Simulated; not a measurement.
# Nb2O5 (C2): further runs

One crystal, Nb2O5, is run at these levels: PBE, revPBE+D4; tasks: single point, relaxation of cell and atoms.

All numbers are computed with an electronic-structure code; they aren't measurements. Logs are shortened: lines on timing, memory, paths and dates and some standing lists are left out, and cuts for length are marked.

### Step 1. The structure

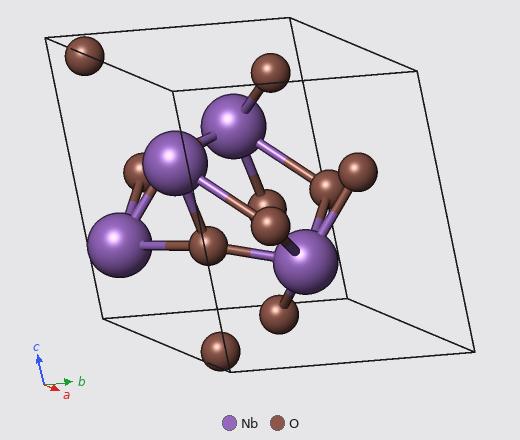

The structure, seen slightly off an axis (niobium purple, oxygen brown).

The cell comes from a database or a generator and needn't be the stable form of this composition.

### Step 2. Single point, PBE (strained by -2 %)

Contents of input.yaml:

```yaml
crystal:
  lattice:
    - [3.091102, -2.626306, 0.0]
    - [3.091102, 2.626306, 0.0]
    - [-2.800159, 0.0, 5.02812814]
  atoms:
    - { symbol: Nb, position: [0.150302, 0.229092, 0.295059] }
    - { symbol: Nb, position: [0.770908, 0.849698, 0.704941] }
    - { symbol: O, position: [0.362684, 0.791066, 0.353734] }
    - { symbol: O, position: [0.762114, 0.88408, 0.036049] }
    - { symbol: O, position: [0.11592, 0.237886, 0.963951] }
    - { symbol: O, position: [0.208934, 0.637316, 0.646266] }
    - { symbol: O, position: [0.71714, 0.28286, 0.5] }
hamiltonian:
  xc: pbe
  pseudopotentials: { kind: paw }
kpoints:
  mp_grid: { grid: [5, 5, 4] }
scf:
  occupations: { method: fermi_dirac, width: 0.05 }
output:
  forces: true
  stress: true
  eigenvalues: true
  write_density: true
  write_potential: true
  elf: true
  volumetric_format: npy
```

Potentials or basis: built-in PAW.

Run with:

```bash
$ dft run input.yaml --threads 4 --pin off --max-ram 11264MiB --backend cpu --events-out ev --progress --plain --runs-dir out
```

Output:

```text
Warning: RAYON_NUM_THREADS=4 ignored (pool sized by the plan → 4); use --threads N
Engine: dft, aarch64-unknown-linux-gnu
Pseudopotentials: kind: paw
Pseudopotential: Nb, paw, valence charge 13, recommended cutoff 420 eV (normal), Nb.paw
Pseudopotential: O, paw, valence charge 6, recommended cutoff 420 eV (normal), O.paw
Functional definition: PBE
  parameter kappa = 0.804
  parameter beta = 0.06672455060314922
  exchange = pbe_x(kappa = kappa, mu = beta*pi^2/3)
  correlation = pbe_c(beta = beta)
Crystal: 7 atoms, lattice volume = 81.638 Å³
Basis set: ecut = 420 eV, 1605 PW (Γ), exchange–correlation on 60×60×80 points (8 copies of the dense FFT grid, shifted against one another)
Bands: 35, of which v1, the nominal top of the filled ones, is band 28 counted from 1 (27 counted from 0)
Symmetry: 2 space group operations
Space group: C2 (ITA 5), of the structure as read, at distance tolerance 4.3e-5 Å
k-points: 33 of 100 (time reversal used)
Non-local potential: Nb, projectors of the file, l = 0: 3, l = 1: 2, l = 2: 2, l = 3: 1
Non-local potential: O, projectors of the file, l = 0: 2, l = 1: 2, l = 2: 1
PAW form: soft (Blöchl's): semilocal exchange-correlation on the pseudo side does not see the compensation charge
PAW one-centre angular grid: Nb, 590 points (default); XC on 64 Gauss nodes
PAW one-centre angular grid: O, 110 points (default); XC on 64 Gauss nodes
Initial density: superposition of atomic densities (neutral atoms: chi_scale 0, normalization atom), corrected by the library's trained network
Initial wavefunctions: pseudopotential atomic-orbital guess
Functional: x = pbe(κ = 0.804, μ = 0.2195149727645171), c = pbe(β = 0.06672455060314922)
SCF iter   1: F=—  HF=-11945.516212 eV  |F-HF|=—  |Δ(HF+E_count)|=         —  Δρ=7.17e-3  dr2=1.81e-2  ethr=1.77e-3  ⟨swp⟩=6.0  Hψ=4760  notcnv=0
preconditioner: auto → Resta (q_TF=auto, 2.562 Å⁻¹)  ε∞=7.2  [insulator: Δε(μ)=1.992 eV  Ē_g=10.411 eV  σ=0.050 eV  W_gap=1.00  n_scr=28 (ndim 8)  ℏωp=26.0 eV  f_vac=0.059  D(μ)=0.00/eV (n_scr^D=0)  ε∞_Penn≈7.2]
SCF iter   2: F=—  HF=-11945.517905 eV  |F-HF|=—  |Δ(HF+E_count)|=   1.69e-3  Δρ=3.82e-3  dr2=4.62e-3  ethr=3.24e-5  ⟨swp⟩=2.5  Hψ=1959  notcnv=0
SCF iter   3: F=—  HF=-11945.519212 eV  |F-HF|=—  |Δ(HF+E_count)|=   1.31e-3  Δρ=1.73e-3  dr2=2.05e-3  ethr=8.24e-6  ⟨swp⟩=2.0  Hψ=1677  notcnv=0
SCF iter   4: F=—  HF=-11945.519260 eV  |F-HF|=—  |Δ(HF+E_count)|=   4.85e-5  Δρ=3.18e-4  dr2=8.61e-5  ethr=3.67e-6  ⟨swp⟩=2.0  Hψ=1559  notcnv=0
SCF iter   5: F=—  HF=-11945.519310 eV  |F-HF|=—  |Δ(HF+E_count)|=   4.94e-5  Δρ=2.34e-4  dr2=4.30e-5  ethr=1.54e-7  ⟨swp⟩=2.0  Hψ=1759  notcnv=0
SCF iter   6: F=—  HF=-11945.519309 eV  |F-HF|=—  |Δ(HF+E_count)|=   3.09e-7  Δρ=8.18e-5  dr2=5.94e-6  ethr=7.68e-8  ⟨swp⟩=2.0  Hψ=1736  notcnv=0
SCF iter   7: F=—  HF=-11945.519312 eV  |F-HF|=—  |Δ(HF+E_count)|=   2.90e-6  Δρ=2.23e-5  dr2=5.61e-7  ethr=1.06e-8  ⟨swp⟩=2.0  Hψ=1609  notcnv=0
SCF iter   8: F=—  HF=-11945.519313 eV  |F-HF|=—  |Δ(HF+E_count)|=   7.41e-7  Δρ=1.55e-5  dr2=1.97e-7  ethr=1.79e-10  ⟨swp⟩=13.0  Hψ=8793  notcnv=0
SCF iter   9: F=-11945.519313 eV  HF=-11945.519313 eV  |F-HF|=6.54e-9  |Δ(HF+E_count)|=   8.21e-9  Δρ=5.75e-6  dr2=2.64e-8  ethr=1.79e-10  ⟨swp⟩=8.2  Hψ=7004  notcnv=0
SCF 1 converged in 9 iterations: F = -11945.519313 eV  dr2 = 2.64e-8
SCF converged after 9 iterations
Free energy (F): -11945.519313 eV
Harris-Foulkes:  -11945.519313 eV  (|F-HF|=6.54e-9)
Internal energy: -11945.519313 eV  (E = F + TS)
E sigma→0 (E₀):  -11945.519313 eV
Fermi energy:    10.680998 eV
--- Per-component energies (eV) ---
  E_band       = -319.947051
  E_kinetic    = 1660.032797
  E_local      = -3665.772034  (includes V_loc(G=0)·N_el)
  E_nonlocal   = 470.484807
  E_hartree    = 1249.644646
  E_xc         = -719.398013
  E_vxc        = -895.643795  (∫ρ·V_xc dr)
  E_paw        = -6932.922971  (= ΣΔE_a)
  E_vpaw       = -388.349440  (= ΣTr[D̂ρ^β])
  E_aug_tail   = 0.012172  (compensation charges beyond the density's cutoff)
  E_ewald      = -4007.600716
  E_smearing   = -0.000000  (= −TS)
  E_closure    = 0.000000  (closes the sum)
  Σ components = -11945.519313   (vs F -11945.519313, Δ=0.00e0)
--- Forces (eV/Å), atoms counted from 1 ---
  atom   1  Nb    -0.03983576    -0.35555315     0.35149572
  atom   2  Nb     0.03983576    -0.35555315    -0.35149572
  atom   3  O      0.27194193     0.27179145     0.01104368
  atom   4  O      0.24151045    -0.02320822    -0.01147600
  atom   5  O     -0.24151045    -0.02320822     0.01147600
  atom   6  O     -0.27194193     0.27179145    -0.01104368
  atom   7  O     -0.00000000     0.21397636     0.00000000
  max |Σ_I F_I| component: 3.65e-5 eV/Å
--- Stress (GPa, compression-positive) ---
       -0.903929      -0.000000      -0.309959
       -0.000000      -1.504287      -0.000000
       -0.309960      -0.000000       2.740544
  P = ⅓ Tr σ = 0.1108 GPa (1.108 kbar)
--- Band table (eV; the first three rows and the last of 33) ---
  k-point 0: bands = ["-45.7175", "-45.6554", "-22.2556", "-21.9329", "-21.7902", "-21.7598", "-21.6899", "-21.5724", "-8.9411", "-7.1514", "-7.1022", "-6.9056", "-6.8554", "3.9513", "4.2694", "4.6263", "4.9765", "5.9663", "5.9810", "6.3189", "6.8178", "6.8812", "7.2097", "7.7027", "7.9141", "8.2044", "8.6364", "9.7147", "12.7012", "12.8394", "13.1517", "13.5013", "13.7982", "14.5830", "15.2716"]
  k-point 1: bands = ["-45.7085", "-45.6644", "-22.1890", "-21.9406", "-21.8468", "-21.7145", "-21.6936", "-21.6238", "-8.7283", "-7.2229", "-7.1824", "-7.0595", "-6.8076", "3.9867", "4.3812", "4.4587", "5.2414", "5.4830", "6.0323", "6.2724", "6.7404", "6.8940", "7.5916", "7.8508", "8.0403", "8.1185", "8.7118", "9.4757", "12.5744", "12.8771", "13.3079", "13.7683", "13.9583", "14.3410", "15.1528"]
  k-point 2: bands = ["-45.6896", "-45.6835", "-22.0894", "-21.9432", "-21.9075", "-21.7467", "-21.6694", "-21.6595", "-8.4142", "-7.5155", "-7.2341", "-7.1329", "-6.7482", "4.1029", "4.3247", "4.5632", "5.0760", "5.2610", "5.9178", "6.4125", "6.7147", "7.4032", "7.4394", "7.8542", "8.0858", "8.4771", "8.7671", "8.9021", "12.9416", "12.9798", "13.1559", "13.7055", "13.9971", "14.5151", "15.0385"]
  k-point 32: bands = ["-45.7045", "-45.6635", "-22.1919", "-22.0108", "-21.8731", "-21.7707", "-21.6692", "-21.6653", "-7.7021", "-7.4302", "-7.3199", "-7.1035", "-6.8350", "4.0334", "4.1216", "4.7607", "5.0137", "5.3792", "6.0729", "6.2860", "6.7005", "6.9394", "7.6701", "7.8811", "7.9424", "8.3313", "9.0296", "9.1588", "11.9922", "12.2572", "12.4985", "13.3338", "14.0590", "14.7699", "15.1116"]
```

Run time: 3.7 s. Hardware: 4 threads of Arm Neoverse V2, shared host; peak memory 0.39 GiB.

What came out:

```
Free energy            : -11945.5193 eV
Pressure               : 0.1 GPa
Largest force          : 0.502 eV/Å
Band gap on the k mesh : 2.01 eV, indirect (least direct gap 2.52 eV)
```

Forces in eV/Å, atoms in the order of the input:
```
Nb  -0.040 -0.356  0.351
Nb   0.040 -0.356 -0.351
O    0.272  0.272  0.011
O    0.242 -0.023 -0.011
O   -0.242 -0.023  0.011
O   -0.272  0.272 -0.011
O    0.000  0.214  0.000
```

Stress tensor (GPa, compression positive):
```
-0.90  0.00 -0.31
 0.00 -1.50  0.00
-0.31  0.00  2.74
```

Axes a, b and c in the maps are those of the conventional cell.

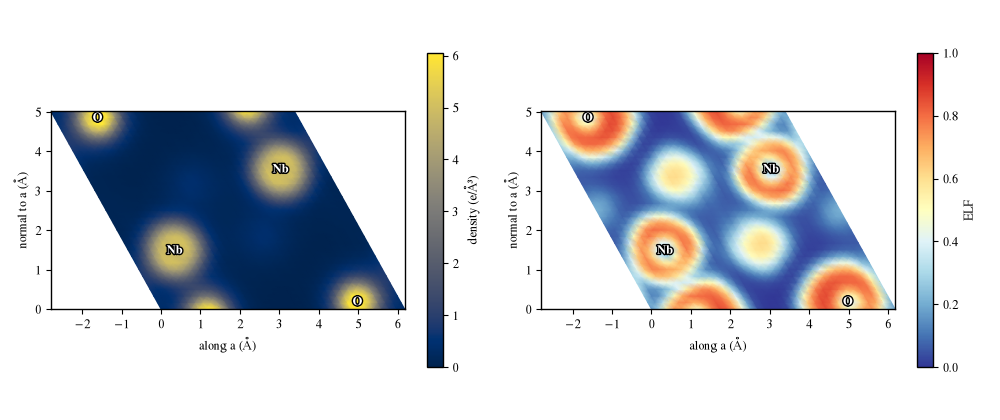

Density (left) and ELF (right) in the ac plane at y = 0.039 (fractional), which holds Nb and O. Only atoms in the plane are labelled; the density scale stops at 6.05 e/Å³. Both are smooth PAW fields of the valence electrons: close to the nuclei they are not physical.

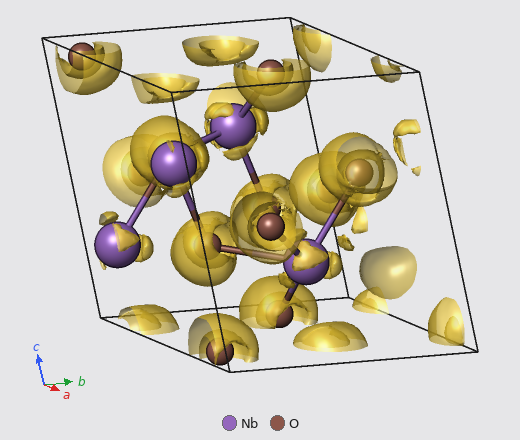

Surface of ELF = 0.78, just under the lower of the main maxima, in one cell; it is cut at the cell's faces.

Maxima of ELF: 0.86 beside O, off the lines to its neighbours, 0.6 Å from O; 0.84 in the shell around O, 0.6 Å from O.

Caveat: odd divisions of the mesh miss points on the zone boundary, where band edges often lie, so the gap on the mesh can be too wide; the pressure holds a Pulay correction of +0.7 GPa for the finite cutoff. A k mesh can miss the band edges.

### Step 3. Relaxation of cell and atoms, revPBE+D4

input.yaml, as its differences from that of step 2:

```diff
@@ -4,3 +4,3 @@
     - [3.091102, 2.626306, 0.0]
-    - [-2.800159, 0.0, 5.02812814]
+    - [-2.800159, 0.0, 5.130743]
   atoms:
@@ -14,6 +14,7 @@
 hamiltonian:
-  xc: pbe
+  xc: revpbe
   pseudopotentials: { kind: paw }
+  dispersion: d4
 kpoints:
-  mp_grid: { grid: [5, 5, 4] }
+  mp_grid: { grid: [7, 7, 5] }
 scf:
@@ -24,5 +25,5 @@
   eigenvalues: true
-  write_density: true
-  write_potential: true
-  elf: true
-  volumetric_format: npy
+relax:
+  f_tol: 0.01
+  max_steps: 40
+  cell: { stress_tol: 0.05 }
```

Potentials or basis: built-in PAW.

Run with:

```bash
$ dft run input.yaml --threads 4 --pin off --max-ram 11264MiB --backend cpu --events-out ev --progress --plain --runs-dir out
```

Wall time 44 s (4 threads of Intel Xeon 6975P-C (Granite Rapids), shared host); peak memory 0.52 GiB.

It converged, with:

```yaml
Free_energy: -11964.3183 eV
Relaxed_volume: 11.27 Å³/atom
Relaxed_cell: a = 3.968 Å, b = 3.968 Å, c = 5.736 Å, α = 110.77°, β = 110.77°, γ = 80.54°
Space_group_after_relaxing_to_0.05_Å: C2 (No. 5)
Energy_gained_by_relaxing: 13.8 meV/atom
Ionic_steps: 14
Pressure_after_relaxing: 0.0 GPa
Band_gap_on_the_k_mesh: 2.02 eV, indirect (least direct gap 2.58 eV)
```

The path:
```tsv
step	energy change (eV)	largest force (eV/Å)	volume (Å³)
1	0.0000	0.6476	83.30
2	-0.0984	0.3077	79.06
3	-0.1048	0.1712	79.66
4	-0.1063	0.0347	79.67
5	-0.1072	0.0373	79.51
6	-0.1075	0.0099	79.50
7	-0.1076	0.0046	79.47
8	-0.0958	0.0046	79.47
9	-0.0980	0.0100	79.06
10	-0.0983	0.0055	79.01
11	-0.0985	0.0038	78.95
12	-0.0966	0.0038	78.95
13	-0.0969	0.0002	78.88
14	-0.0965	0.0002	78.88
```

Final structure:
```cif
data_structure
_symmetry_space_group_name_H-M 'P 1'
_symmetry_Int_Tables_number 1
_cell_length_a 3.9681
_cell_length_b 3.9681
_cell_length_c 5.7360
_cell_angle_alpha 110.774
_cell_angle_beta 110.774
_cell_angle_gamma 80.542
_cell_volume 78.88
loop_
_atom_site_label
_atom_site_type_symbol
_atom_site_fract_x
_atom_site_fract_y
_atom_site_fract_z
_atom_site_occupancy
Nb1 Nb 0.14855 0.23084 0.29313 1
Nb2 Nb 0.76916 0.85145 0.70687 1
O1 O 0.36508 0.78749 0.35029 1
O2 O 0.75899 0.88655 0.03886 1
O3 O 0.11345 0.24101 0.96114 1
O4 O 0.21251 0.63492 0.64971 1
O5 O 0.72027 0.27973 0.50000 1
```

Levels at points of the mesh, in eV from the valence-band top:
```
           k point  band 25  band 26  band 27  band 28  band 29  band 30  band 31  band 32
(0.00, 0.00, 0.00)    -1.83    -1.47    -1.11     0.00     3.11     3.31     3.52     4.06
```

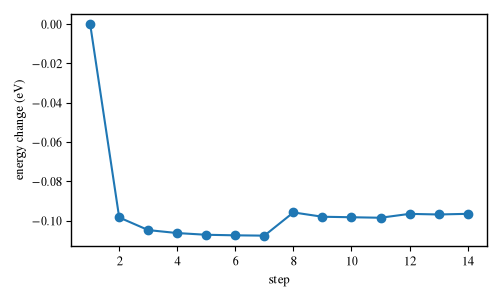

Energy along the run.

Caveat: odd divisions of the mesh miss points on the zone boundary, where band edges often lie, so the gap on the mesh can be too wide; the plane-wave basis is chosen anew once the cell has moved, so the energies of steps on either side of that aren't comparable; the pressure holds a Pulay correction of +0.7 GPa for the finite cutoff; the PAW data sets come from PBE, with cores solved anew for the run's functional, which leaves a small shift of forces and pressure.
